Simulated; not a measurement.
A periodic structure is given below.

```cif
data_structure
_symmetry_space_group_name_H-M 'P 1'
_symmetry_Int_Tables_number 1
_cell_length_a 3.7080
_cell_length_b 3.7080
_cell_length_c 3.7080
_cell_angle_alpha 90.000
_cell_angle_beta 90.000
_cell_angle_gamma 90.000
_cell_volume 50.98
loop_
_atom_site_label
_atom_site_type_symbol
_atom_site_fract_x
_atom_site_fract_y
_atom_site_fract_z
_atom_site_occupancy
Rh1 Rh 0.00000 0.00000 0.00000 1
Rh2 Rh 0.00000 0.50000 0.50000 1
Rh3 Rh 0.50000 0.00000 0.50000 1
Rh4 Rh 0.50000 0.50000 0.00000 1
```

> What crystal do these data define?

The element is rhodium. The symmetry is that of Fm-3m (No. 225), on a face-centred cubic lattice. Among the common structure types it is face-centred cubic (Cu type). The cell holds four atoms. Rh is coordinated by twelve Rh in a cuboctahedral arrangement at 2.62 Å. The bonds build a three-dimensional framework.

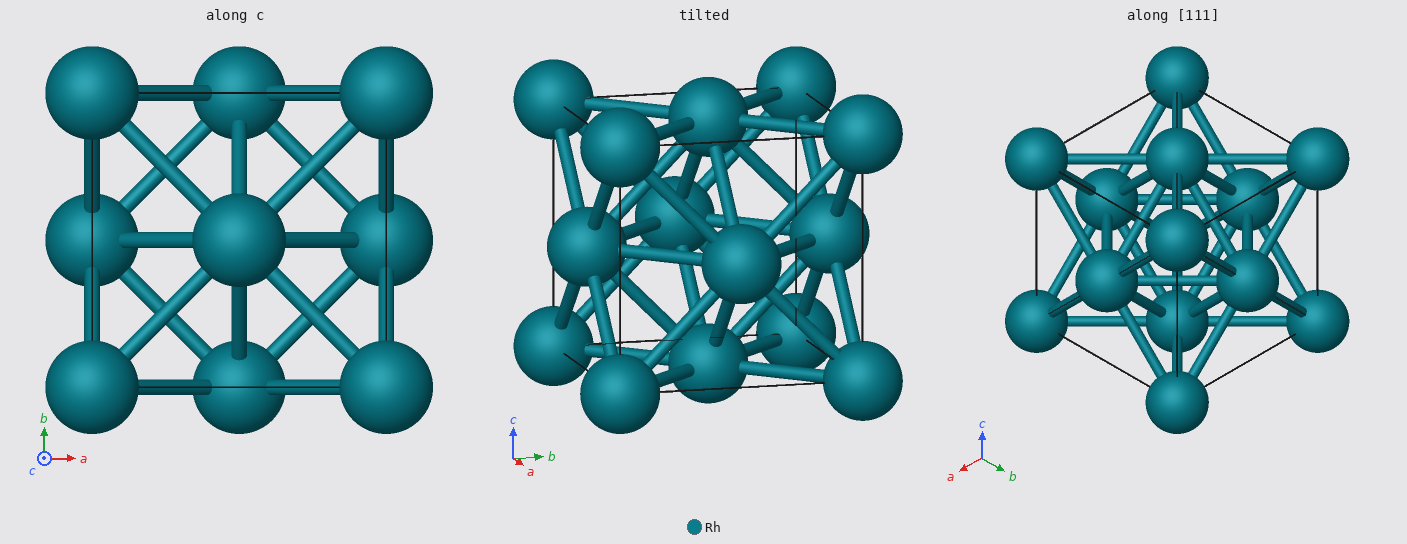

The structure above is drawn in ball-and-stick style and viewed along the c axis, slightly off an axis and along [111]. The lines enclose the conventional unit cell; boundary atoms appear with their images. Colours: rhodium blue.

Origin of the cell: a structure as deposited in the Crystallography Open Database. The cell was then strained or its atoms displaced on purpose. It was run through an electronic-structure code as a DFT input.

At this level of theory the run's own cell isn't at rest (compressed, at 32 GPa), so its distances can differ from those at equilibrium, the more so the softer the solid.

Time and hardware: the PBE single point behind this took 3.4 s of wall time on one thread of Arm Neoverse V1, with a peak memory of 0.32 GiB. Command: `dft run input.yaml --threads 1 --pin off --max-ram 2560MiB --backend cpu --events-out ev --progress --plain --runs-dir out`. The host was shared with other jobs. The program was a development build.
